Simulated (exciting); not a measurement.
**Li: 7 runs along one coordinate**

System: Li (1 atom in the cell).
Method: Kohn-Sham DFT of a periodic cell, PBE, all-electron LAPW+lo, shipped species files, no spin polarisation (exciting sodium).

The 7 runs differ only in the geometry, by an even scaling of the cell at fixed fractional positions. The structure derives from an entry of the Crystallography Open Database.

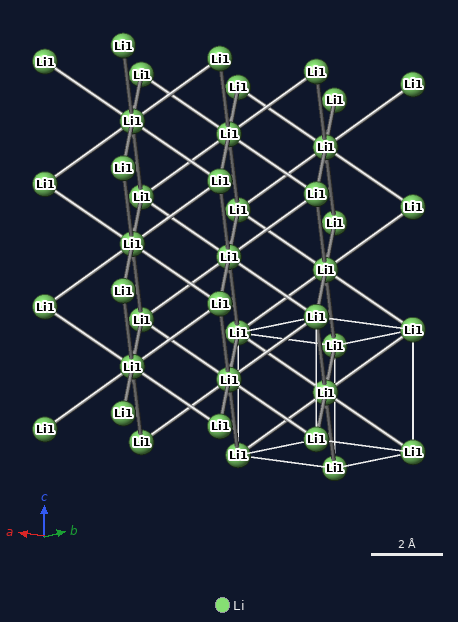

Figure 1. The structure of run 4 (ball-and-stick view of the cell 2 times as large as that of the calculation, set on its symmetry axes, repeated 3 × 1 × 3, seen at an oblique angle; atoms are numbered from 1 in the order of the input).

### Input of run 4
```
<input>
  <title>Li</title>
  <structure speciespath="./" tshift="false">
    <crystal scale="1">
      <basevect>-3.315807944575 3.315807944575 3.315807944575</basevect>
      <basevect>3.315807944575 -3.315807944575 3.315807944575</basevect>
      <basevect>3.315807944575 3.315807944575 -3.315807944575</basevect>
    </crystal>
    <species speciesfile="Li.xml" rmt="1.7">
      <atom coord="0.000000000000 0.000000000000 0.000000000000"/>
    </species>
  </structure>
  <groundstate do="fromscratch" ngridk="11 11 11" rgkmax="7" gmaxvr="14" lmaxapw="10" lmaxmat="10" lmaxvr="8" xctype="GGA_PBE" stype="Fermi Dirac" swidth="0.00183747" nempty="8" ValenceRelativity="zora" epsengy="1e-05" epspot="1e-05" maxscl="60" tforce="true" outputlevel="normal"/>
</input>
```

Command:
```bash
OMP_NUM_THREADS=1 exciting_smp
```

Lattice vectors (Å) and fractional positions of run 4:
```
  -1.754650    1.754650    1.754650
   1.754650   -1.754650    1.754650
   1.754650    1.754650   -1.754650
Li  0.000000  0.000000  0.000000
```

Run 6 has the same physical settings and fractional positions; its lattice vectors (Å) are:
```
  -1.777740    1.777740    1.777740
   1.777740   -1.777740    1.777740
   1.777740    1.777740   -1.777740
```

### Results, with one run withheld

```csv
run,volume per atom (Å³),"free energy per atom, from the lowest run given (meV)"
1,20.312,0.00
2,20.744,0.46
3,21.177,1.64
4,21.609,3.48
5,22.041,5.97
6,22.473,?
7,22.905,12.49
```

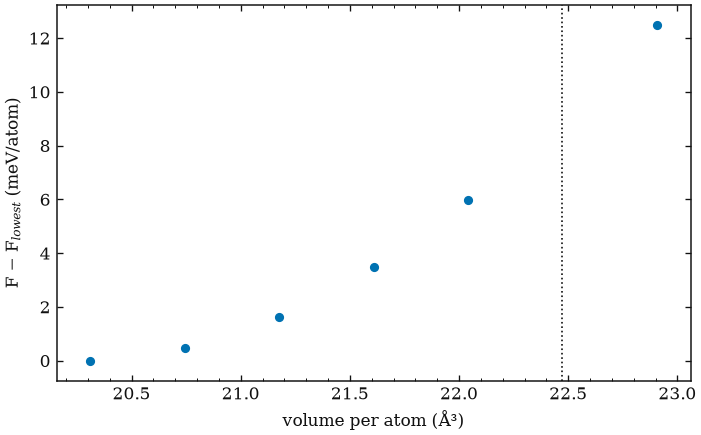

Figure 2. Free energy per atom of the runs given; the dotted line marks run 6.

Fit the runs given and predict run 6.

A cubic polynomial in V^(−2/3) (the Birch–Murnaghan form), fitted to the 6 runs given, misses them by at most 0.02 meV per atom. With x = V^(−2/3) − 0.12959 Å⁻², it reads F = 2.6757 − 1103.1 x + 1.1474e+05 x² − 2.0257e+05 x³ (meV per atom). At run 6 it gives 8.97 meV per atom, and the run itself gives 9.00. The fit has no minimum inside this range.

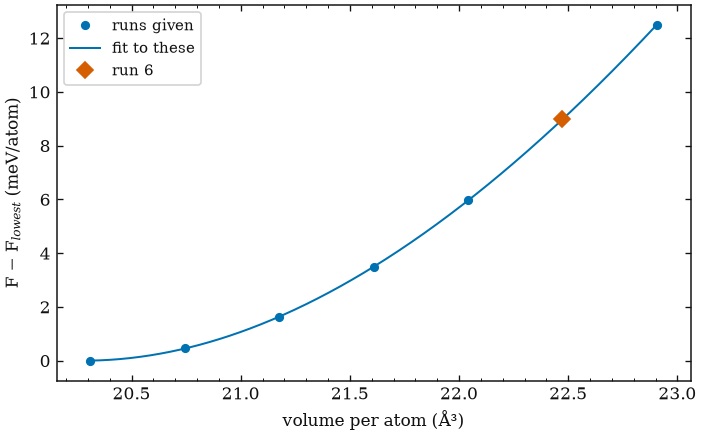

Figure 3. The fit and the withheld run.

### Some lines of the output (run 6)
```
[...]
 Fermi energy                               :         0.00846452
 DOS at Fermi energy (states/Ha/cell)       :        12.72439088
 Absolute change in total energy   (target) :  0.100840E-03  ( 0.100000E-04)
 Total energy                               :        -7.52200512
 DOS at Fermi energy (states/Ha/cell)       :        12.72439882
 Absolute change in total energy   (target) :  0.838273E-05  ( 0.100000E-04)
 Total energy                               :        -7.52200464
 Fermi energy                               :         0.00846451
 DOS at Fermi energy (states/Ha/cell)       :        12.72440510
 Absolute change in total energy   (target) :  0.489081E-06  ( 0.100000E-04)
 Total energy                               :        -7.52200468
 DOS at Fermi energy (states/Ha/cell)       :        12.72439930
 Absolute change in total energy   (target) :  0.437090E-07  ( 0.100000E-04)
 DOS at Fermi energy (states/Ha/cell)       :        12.72439950
```

Wall time of the runs: PBE equation of state (6 runs), 12 to 14 s each; PBE single point, 15 s. They ran on one thread of Arm Neoverse V2. Each time covers all that its run computed. The hosts were shared with other jobs, which can slow a run.
